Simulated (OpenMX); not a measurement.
## A series of single points on CsPbCl3

System: CsPbCl3 (Pm-3m, 5 atoms in the cell).
Method: Kohn-Sham DFT of a periodic cell, LDA, OpenMX 2013 LDA set, no spin polarisation (OpenMX 3.8.5).

The 7 runs differ only in the geometry, by an even scaling of the cell at fixed fractional positions. The structure derives from an entry of the Crystallography Open Database.

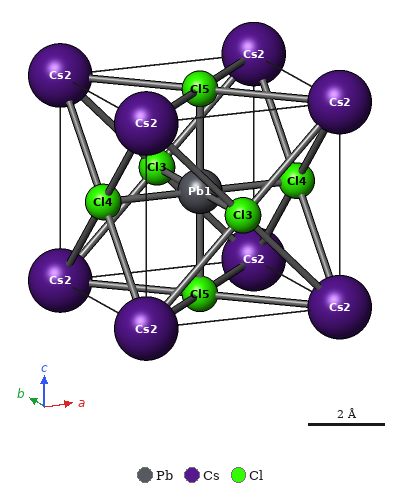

Figure 1. The structure of run 4 (ball-and-stick view of the cell of the calculation, seen slightly off an axis; atoms are numbered from 1 in the order of the input). An atom can appear more than once, as a periodic image.

**Input of run 4**
```
System.CurrrentDirectory             ./
System.Name                          CsPbCl3
DATA.PATH                            ./DFT_DATA13
level.of.stdout                      1
level.of.fileout                     0
Species.Number                       3
<Definition.of.Atomic.Species
  Pb  Pb8.0-s3p2d2f1         Pb_CA13
  Cs  Cs12.0-s3p2d2          Cs_CA13
  Cl  Cl7.0-s2p2d1f1         Cl_CA13
Definition.of.Atomic.Species>

Atoms.Number                         5
Atoms.SpeciesAndCoordinates.Unit     FRAC
<Atoms.SpeciesAndCoordinates
    1  Pb    0.5000000000    0.5000000000    0.5000000000   7.000  7.000
    2  Cs    0.0000000000    0.0000000000    0.0000000000   4.500  4.500
    3  Cl    0.5000000000    0.0000000000    0.5000000000   3.500  3.500
    4  Cl    0.0000000000    0.5000000000    0.5000000000   3.500  3.500
    5  Cl    0.5000000000    0.5000000000    0.0000000000   3.500  3.500
Atoms.SpeciesAndCoordinates>

Atoms.UnitVectors.Unit               Ang
<Atoms.UnitVectors
     5.6050000000    0.0000000000    0.0000000000
     0.0000000000    5.6050000000    0.0000000000
     0.0000000000    0.0000000000    5.6050000000
Atoms.UnitVectors>

scf.XcType                           LDA
scf.SpinPolarization                 off
scf.ElectronicTemperature            580.226
scf.energycutoff                     500.0
scf.maxIter                          100
scf.EigenvalueSolver                 band
scf.Kgrid                            5 5 5
scf.Mixing.Type                      rmm-diisk
scf.Init.Mixing.Weight               0.05
scf.Min.Mixing.Weight                0.001
scf.Max.Mixing.Weight                0.3
scf.Mixing.History                   25
scf.Mixing.StartPulay                8
scf.criterion                        1.0e-8
scf.stress.tensor                    on
MD.Type                              nomd
Band.dispersion                      on
Band.Nkpath                          6
<Band.kpath
   11   0.000000  0.000000  0.000000    0.000000  0.500000  0.000000  G X
   11   0.000000  0.500000  0.000000    0.500000  0.500000  0.000000  X M
   15   0.500000  0.500000  0.000000    0.000000  0.000000  0.000000  M G
   18   0.000000  0.000000  0.000000    0.500000  0.500000  0.500000  G R
   15   0.500000  0.500000  0.500000    0.000000  0.500000  0.000000  R X
   11   0.500000  0.500000  0.000000    0.500000  0.500000  0.500000  M R
Band.kpath>
```

Command:
```bash
openmx CsPbCl3.dat -nt 1 > CsPbCl3.std
```

Run 2 has the same physical settings and fractional positions; its lattice vectors (Å) are:
```
   5.529247    0.000000    0.000000
   0.000000    5.529247    0.000000
   0.000000    0.000000    5.529247
```

**Results, with one run withheld**

| run | volume per atom (Å³) | free energy per atom, from the lowest run given (meV) | gap on the mesh (eV) |
| --- | --- | --- | --- |
| 1 | 33.104 | 1.18 | 2.67 |
| 2 | 33.809 | ? | ? |
| 3 | 34.513 | 0.00 | 2.76 |
| 4 | 35.217 | 3.23 | 2.80 |
| 5 | 35.922 | 8.66 | 2.84 |
| 6 | 36.626 | 15.99 | 2.87 |
| 7 | 37.330 | 25.03 | 2.90 |

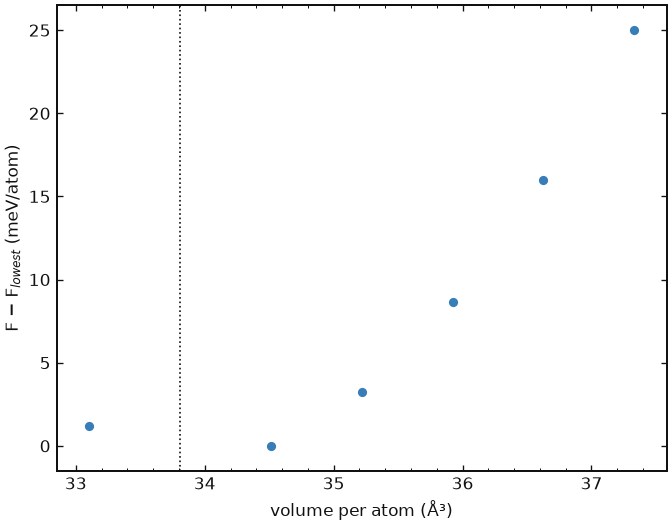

Figure 2. Free energy per atom of the runs given; the dotted line marks run 2.

What should run 2 give?

A cubic polynomial in V^(−2/3) (the Birch–Murnaghan form), fitted to the 6 runs given, misses them by at most 0.01 meV per atom. With x = V^(−2/3) − 0.09274 Å⁻², it reads F = 4.4994 − 4023.8 x + 7.4834e+05 x² + 3.3127e+06 x³ (meV per atom). At run 2 it gives −0.79 meV per atom, and the run itself gives −0.78. The fit has its minimum at 33.947 Å³ per atom, where V d²F/dV² gives 29.6 GPa: the bulk modulus at this level, since symmetry fixes the shape and the positions. The gap on the mesh goes, without turning, from 2.67 eV in run 1 to 2.90 eV in run 7; run 2 has 2.72 eV. These are gaps of this functional on this mesh, which can miss the band edges; they aren't the measured gap.

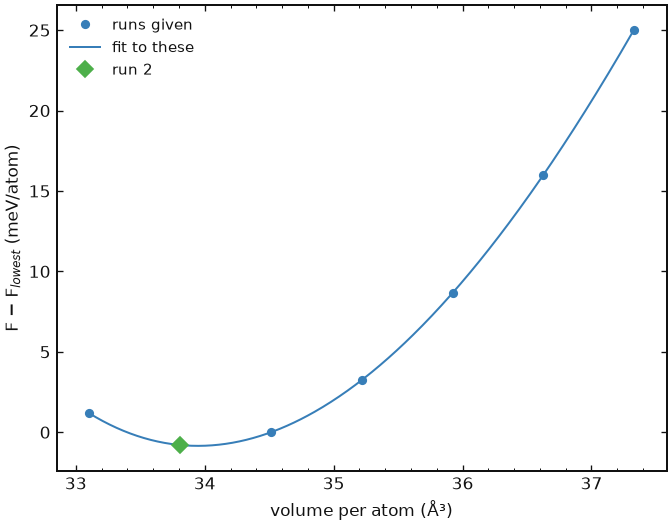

Figure 3. The fit and the withheld run.

**Some lines of the output (run 2)**
```
[...]
  Cell_Volume =   1140.760805391952 (Bohr^3)
        Total energy (Hartree) at MD = 1
   kloop=0
   kloop=1
   kloop=62
```

Notes: Points of doubt noted for this run: few d functions beyond semicore. Spin–orbit coupling is left out, which matters for Pb. With a small basis of atomic orbitals these values can differ much from converged plane-wave results.

Wall-clock times with 5 atoms in the input: LDA single point (6 runs), 8.6 to 10 min each; LDA band structure, 12 min. They ran on one thread of Intel Xeon 6975P-C (Granite Rapids). The times give a sense of scale, and aren't a controlled comparison. The hosts were shared with other jobs.
